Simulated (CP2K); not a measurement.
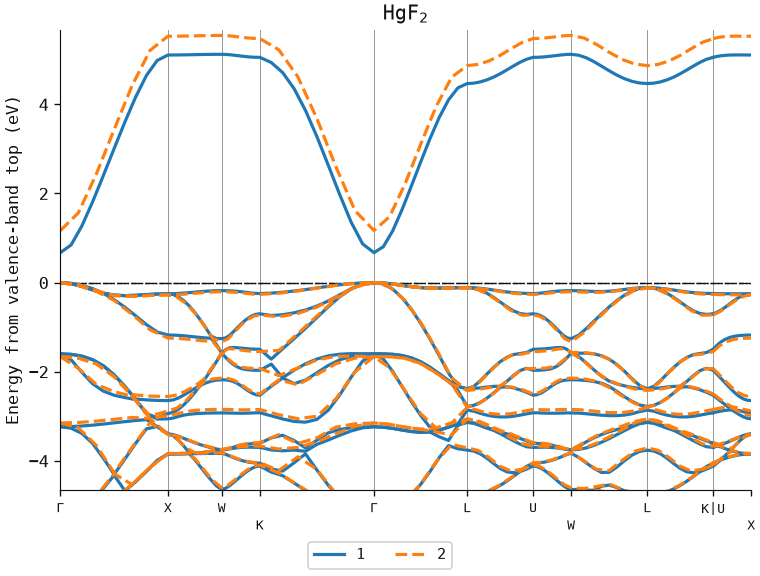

Band structures of fluorite-type HgF₂, space group Fm-3m, 3 atoms in the primitive cell (cubic a = 5.540 Å), by two methods on the same cell. Each is counted from its own valence-band top.

Question: Which curve is which? The methods: r2SCAN, PBEsol.

Answer: 1 is PBEsol; 2 is r2SCAN. PBEsol gives a gap of 0.67 eV along the path and r2SCAN gives a gap of 1.17 eV along the path.

Settings. PBEsol: POTENTIAL_UZH Hg GTH-PBE-q12, F GTH-PBE-q7; DZVP-MOLOPT-PBE-GTH basis, no spin polarisation, no spin-orbit coupling, 8×8×8 k mesh, Fermi-Dirac smearing of 0.05 eV (CP2K 2026.2). r2SCAN: POTENTIAL_UZH Hg GTH-SCAN-q12, F GTH-SCAN-q7; TZVP-MOLOPT-SCAN-GTH basis, no spin polarisation, no spin-orbit coupling, 8×8×8 k mesh, Fermi-Dirac smearing of 0.1 eV (CP2K).

Bands are joined in order of energy. The basis of atomic orbitals isn't converged, which shifts gaps and empty levels. Spin-orbit coupling is left out, which matters for Hg. LDA, GGA and most meta-GGA functionals understate gaps. PBEsol: the potentials were made for another functional.

Wall-clock times with 3 atoms in the input: PBEsol band structure, 25 s on 2 threads of Arm Neoverse V2; r2SCAN band structure, 2 min on one thread of Intel Xeon Platinum 8488C (Sapphire Rapids). Each time covers all that its run computed. The hosts were shared with other jobs.
